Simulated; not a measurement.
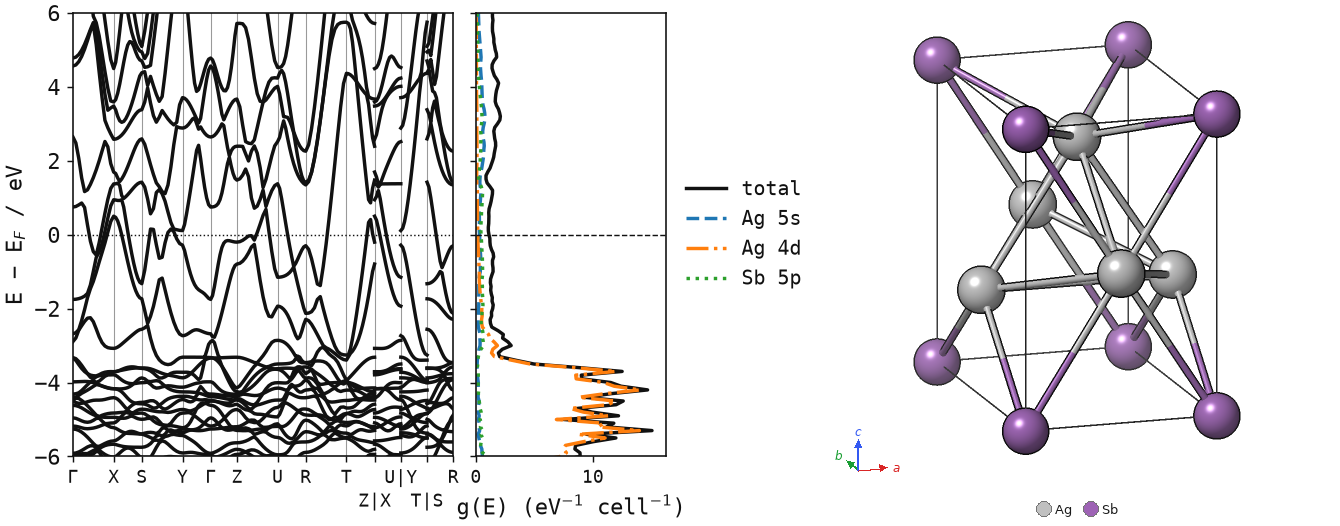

What does this figure show?

Band structure and density of states of Ag3Sb, space group Pmm2 (No. 25), 4 atoms in the cell, beside the structure. Method: DFT PBEsol, scalar-relativistic, plane waves, PAW, no spin polarisation, 14×10×8 k mesh. Energies are counted from the Fermi level. The partial curves are projected on Löwdin-orthogonalised atomic shells; they sum to less than the total at higher energies, where shells without a projector contribute.

A metal: 3 bands cross the Fermi level along this path. At R the nearest levels lie 0.30 eV below and 1.34 eV above the Fermi level. The density of states at the Fermi level is about 1.1 per eV and cell (mean within 0.25 eV), or 0.28 per atom. By projected weight, the states within 0.3 eV of the Fermi level are Sb 5p (45 %), Ag 5s (30 %) and Ag 4d (15 %).

Time and hardware: a run of the PBEsol single point behind this (4 atoms in its input) took 9.2 min of wall time on one thread of Arm Neoverse N1, with a peak memory of 1.3 GiB. The host was shared, so the time is rough. The program was a development build.
